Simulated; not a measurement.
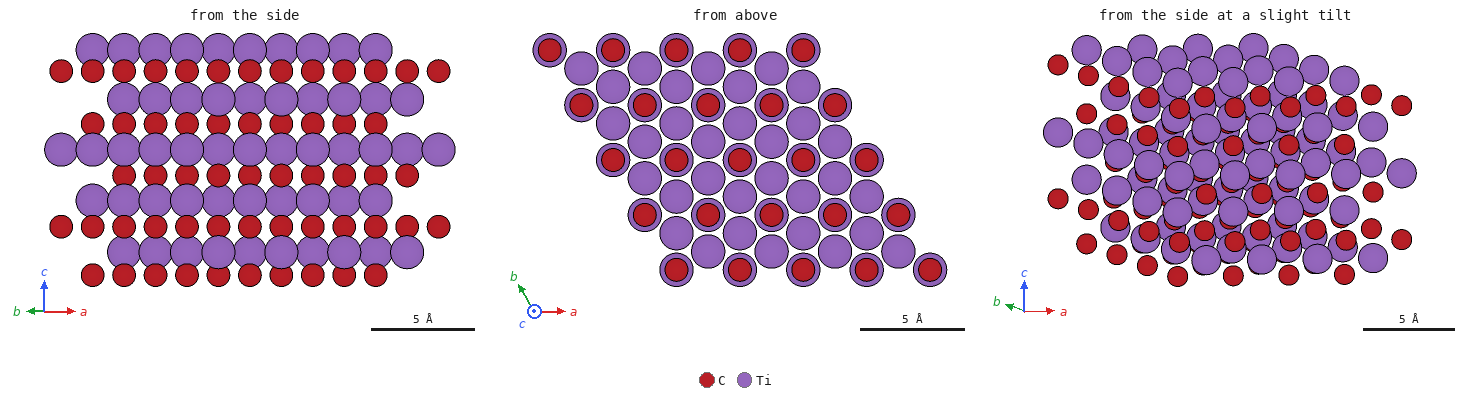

A spheres-only picture of a periodic slab, seen from the side, from above and from the side at a slight tilt. The surface normal points up in side views; the vacuum is left out. 4×4 cells are drawn in the plane, with atoms at the edges repeated.

The cell holds 5 Ti, 5 C. The slab was cut from bulk TiC (Fm-3m).

What is exposed at the top and at the bottom?

Answer. The top face ends in Ti, the bottom face in C. The faces differ, so the slab can carry a dipole.

Give the thickness from the bottom atom to the top atom.

Answer. About 11 Å from the lowest to the highest atom.

Go down through the slab and list the planes.

Answer. Ten planes: Ti / C / Ti / C / Ti / C / Ti / C / Ti / C.

On which plane does the slab lie?

Answer. (1 1 1).

Run with DFT PBE, scalar-relativistic, plane waves, PAW and these settings: a 420 eV plane-wave basis, Brillouin-zone sampling on a 12×12×1 mesh, Gaussian smearing of 0.1 eV, no spin polarisation.

Give the work function of each face.

Answer. 4.62 eV at the top and 6.65 eV at the bottom.

Its origin is a structure based on an entry of the Crystallography Open Database, from which, or from its relaxed cell, a slab was cut. The atoms were relaxed in a fixed cell with DFT PBE, scalar-relativistic, plane waves, PAW.

The PBE relaxation behind this (10 atoms in its input) took 2.3 min (wall time) on one thread of Intel Xeon Platinum 8488C (Sapphire Rapids), with a peak memory of 0.53 GiB. Command: `dft run input.yaml --threads 1 --pin off --max-ram 2560MiB --backend cpu --events-out ev --progress --plain --runs-dir out`. The host was shared with other jobs. The program was a development build.
